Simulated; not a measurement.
**Two runs on Cr**

System: Cr (1 atom in the cell).
Method of the first run: DFT PBEsol, scalar-relativistic, plane waves, PAW, no spin polarisation.

The structure derives from an entry of the Crystallography Open Database. Text and figures count atoms from 1; the logs count them from 0 in places.

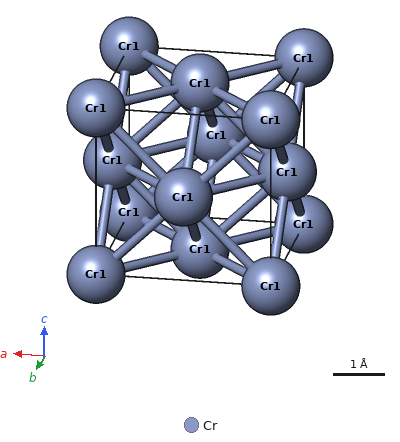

The structure as given in the input (ball-and-stick view of the cell 4 times as large as that of the calculation, set on its symmetry axes, seen at an oblique angle; atoms are numbered from 1 in the order of the input). Near neighbours in the crystal (not all of them lie inside the picture): Cr has 12 Cr at 2.47 Å.

### Input file, the first run
```yaml
crystal:
  lattice:
    - [0.0, 1.748, 1.748]
    - [1.748, 0.0, 1.748]
    - [1.748, 1.748, 0.0]
  atoms:
    - { symbol: Cr, position: [0.0, 0.0, 0.0] }
basis:
  ecutwfc: 420
kpoints:
  mp_grid: { grid: [22, 22, 22] }
hamiltonian:
  xc: pbesol
scf:
  occupations: { method: gaussian, width: 0.15 }
output:
  forces: true
  stress: true
  eigenvalues: true
```

Command:
```bash
dft run input.yaml --threads 1 --pin off --max-ram 1228MiB --backend cpu --events-out ev --progress --plain --runs-dir out
```

Hardware: 1 thread of an Arm (aarch64) CPU, shared host.

### Output, shortened to warnings, some set-up lines, iterations and results (the first run)
```
Basis set: ecut = 420 eV, 181 PW (Γ), exchange–correlation on 36×36×36 points (8 copies of the dense FFT grid, shifted against one another)
Symmetry: 48 space group operations
k-points: 328 of 10648
Initial density: superposition of atomic densities (neutral atoms: chi_scale 0, normalization atom), corrected by the library's trained network
[...]
SCF iter   1: F=—  HF=-3348.745574 eV  |F-HF|=—  |Δ(HF+E_count)|=         —  Δρ=9.04e-3  dr2=3.64e-3  ethr=1.77e-3  ⟨swp⟩=4.0  Hψ=18011  notcnv=0
SCF iter   2: F=—  HF=-3348.744934 eV  |F-HF|=—  |Δ(HF+E_count)|=   6.40e-4  Δρ=4.33e-3  dr2=1.34e-3  ethr=2.60e-5  ⟨swp⟩=2.9  Hψ=9158  notcnv=0  defer=1
SCF iter   3: F=—  HF=-3348.744628 eV  |F-HF|=—  |Δ(HF+E_count)|=   3.06e-4  Δρ=1.89e-3  dr2=8.36e-5  ethr=9.57e-6  ⟨swp⟩=2.5  Hψ=5140  notcnv=0  defer=1
SCF iter   4: F=—  HF=-3348.744668 eV  |F-HF|=—  |Δ(HF+E_count)|=   3.97e-5  Δρ=1.99e-4  dr2=1.21e-6  ethr=5.97e-7  ⟨swp⟩=1.8  Hψ=4584  notcnv=0  defer=1
SCF iter   5: F=-3348.744668 eV  HF=-3348.744668 eV  |F-HF|=1.55e-10  |Δ(HF+E_count)|=   5.51e-7  Δρ=9.59e-6  dr2=1.24e-9  ethr=8.64e-9  ⟨swp⟩=2.7  Hψ=5842  notcnv=0  defer=1
SCF iter   6: F=-3348.744668 eV  HF=-3348.744668 eV  |F-HF|=9.09e-12  |Δ(HF+E_count)|=  1.37e-10  Δρ=2.27e-6  dr2=6.81e-11  ethr=8.87e-12  ⟨swp⟩=1.4  Hψ=10184  notcnv=0
SCF 1 converged in 6 iterations: F = -3348.744668 eV  dr2 = 6.81e-11
SCF converged after 6 iterations
Free energy (F): -3348.744668 eV
Harris-Foulkes:  -3348.744668 eV  (|F-HF|=9.09e-12)
Internal energy: -3348.726570 eV  (E = F + TS)
E sigma→0 (E₀):  -3348.735619 eV
Entropy (-TS):   -0.018098 eV (-18.098 meV/atom)
Fermi energy:    20.828898 eV
--- Per-component energies (eV) ---
  E_band       = -118.583432
  E_kinetic    = 346.652967
  E_local      = -1109.772670  (includes V_loc(G=0)·N_el)
  E_nonlocal   = 81.548106
  E_hartree    = 491.573583
  E_xc         = -140.062459
  E_vxc        = -179.526203  (∫ρ·V_xc dr)
  E_paw        = -1168.140523  (= ΣΔE_a)
  E_vpaw       = -240.633208  (= ΣTr[D̂ρ^β])
  E_aug_tail   = 0.000373  (compensation charges beyond the density's cutoff)
  E_ewald      = -1850.685946
  E_core_change = 0.160000  (= ΣΔE_core)
  E_smearing   = -0.018098  (= −TS)
  E_closure    = -0.000000  (closes the sum)
  Σ components = -3348.744668   (vs F -3348.744668, Δ=0.00e0)
--- Forces (eV/Å), atoms counted from 1 ---
  atom   1  Cr    -0.00000000     0.00000000     0.00000000
  max |Σ_I F_I| component: 5.55e-32 eV/Å
--- Stress (GPa, compression-positive) ---
       20.982000      -0.000000       0.000000
       -0.000000      20.982000       0.000000
        0.000000       0.000000      20.982000
  P = ⅓ Tr σ = 20.9820 GPa (209.820 kbar)
```

The input of the second run differs as follows (lines with − go, lines with + come):
```diff
-    - [0.0, 1.748, 1.748]
-    - [1.748, 0.0, 1.748]
+    - [0.0, 1.748, 1.84]
+    - [1.748, 0.0, 1.84]
```

Predict how the results change.

With the same functional and potentials, the second run lies 63.3 meV per atom lower. The pressure goes from 20.98 to 4.89 GPa. The volume per atom goes from 10.68 to 11.24 Å³. The number of SCF iterations is the same. The irreducible k-points go from 328 to 834. The plane waves at Γ go from 181 to 215.

### Output, shortened to warnings, some set-up lines, iterations and results (the second run)
```
Basis set: ecut = 420 eV, 215 PW (Γ), exchange–correlation on 36×36×36 points (8 copies of the dense FFT grid, shifted against one another)
Symmetry: 16 space group operations
k-points: 834 of 10648
Initial density: superposition of atomic densities (neutral atoms: chi_scale 0, normalization atom), corrected by the library's trained network
[...]
SCF iter   1: F=—  HF=-3348.809494 eV  |F-HF|=—  |Δ(HF+E_count)|=         —  Δρ=1.01e-2  dr2=4.80e-3  ethr=1.77e-3  ⟨swp⟩=4.0  Hψ=44477  notcnv=0
SCF iter   2: F=—  HF=-3348.808306 eV  |F-HF|=—  |Δ(HF+E_count)|=   1.19e-3  Δρ=4.61e-3  dr2=1.55e-3  ethr=3.43e-5  ⟨swp⟩=3.0  Hψ=23331  notcnv=0  defer=3
SCF iter   3: F=—  HF=-3348.807944 eV  |F-HF|=—  |Δ(HF+E_count)|=   3.62e-4  Δρ=2.09e-3  dr2=1.19e-4  ethr=1.11e-5  ⟨swp⟩=2.6  Hψ=13279  notcnv=0  defer=3
SCF iter   4: F=—  HF=-3348.807946 eV  |F-HF|=—  |Δ(HF+E_count)|=   1.61e-6  Δρ=5.61e-4  dr2=7.95e-6  ethr=8.51e-7  ⟨swp⟩=2.0  Hψ=12067  notcnv=0  defer=3
SCF iter   5: F=—  HF=-3348.807951 eV  |F-HF|=—  |Δ(HF+E_count)|=   5.16e-6  Δρ=6.21e-5  dr2=1.18e-7  ethr=5.68e-8  ⟨swp⟩=1.1  Hψ=9658  notcnv=0  defer=3
SCF iter   6: F=-3348.807951 eV  HF=-3348.807951 eV  |F-HF|=2.34e-10  |Δ(HF+E_count)|=   5.09e-8  Δρ=3.85e-6  dr2=6.97e-10  ethr=7.14e-10  ⟨swp⟩=4.2  Hψ=32745  notcnv=0
SCF 1 converged in 6 iterations: F = -3348.807951 eV  dr2 = 6.97e-10
SCF converged after 6 iterations
Free energy (F): -3348.807951 eV
Harris-Foulkes:  -3348.807951 eV  (|F-HF|=2.34e-10)
Internal energy: -3348.789416 eV  (E = F + TS)
E sigma→0 (E₀):  -3348.798683 eV
Entropy (-TS):   -0.018535 eV (-18.535 meV/atom)
Fermi energy:    19.675519 eV
--- Per-component energies (eV) ---
  E_band       = -135.120982
  E_kinetic    = 344.851067
  E_local      = -1154.372583  (includes V_loc(G=0)·N_el)
  E_nonlocal   = 80.871027
  E_hartree    = 505.966180
  E_xc         = -139.499039
  E_vxc        = -178.769592  (∫ρ·V_xc dr)
  E_paw        = -1167.552199  (= ΣΔE_a)
  E_vpaw       = -239.634690  (= ΣTr[D̂ρ^β])
  E_aug_tail   = 0.000336  (compensation charges beyond the density's cutoff)
  E_ewald      = -1819.214204
  E_core_change = 0.160000  (= ΣΔE_core)
  E_smearing   = -0.018535  (= −TS)
  E_closure    = -0.000000  (closes the sum)
  Σ components = -3348.807951   (vs F -3348.807951, Δ=0.00e0)
--- Forces (eV/Å), atoms counted from 1 ---
  atom   1  Cr     0.00000000    -0.00000000     0.00000000
  max |Σ_I F_I| component: 9.86e-32 eV/Å
--- Stress (GPa, compression-positive) ---
        0.319988      -0.000000      -0.000000
       -0.000000       0.319988      -0.000000
       -0.000000      -0.000000      14.027067
  P = ⅓ Tr σ = 4.8890 GPa (48.890 kbar)
```

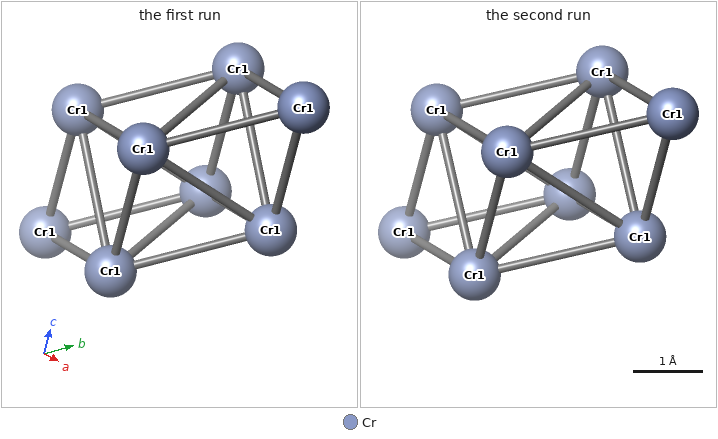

The two input geometries at one scale (ball-and-stick view of the cell of the calculation, seen slightly off an axis). The atoms keep their places relative to the cell (all moves are under 0.005 Å). The volume changes by +5.3 %, with a = b 2.472 → 2.538 Å (+2.7 %), c stays at 2.472 Å, α 60.0° → 60.9°, β 60.0° → 60.9°, γ 60.0° → 58.3°. Among the contacts that change: Cr1–Cr1 2.472 → 2.538 Å.

### The two runs side by side

| quantity | the first run | the second run |
| --- | --- | --- |
| outcome | converged | converged |
| free energy per atom (eV) | −3348.7447 | −3348.8080 |
| energy per atom, smearing taken to zero (eV) | −3348.7356 | −3348.7987 |
| gap on the mesh (eV) | 0.00 | 0.00 |
| pressure (GPa) | 20.98 | 4.89 |
| volume per atom (Å³) | 10.68 | 11.24 |
| largest force (eV/Å) | 0.000 | 0.000 |
| SCF iterations | 6 | 6 |
| irreducible k-points | 328 | 834 |
| plane waves at Γ | 181 | 215 |
| wall time (shared host) | 2.9 s | 7.6 s |

For both runs: The run has no spin polarisation, so a magnetic state may lie lower. For the first run: The cell is under a pressure of 21 GPa at this level, so it is not at its equilibrium volume.
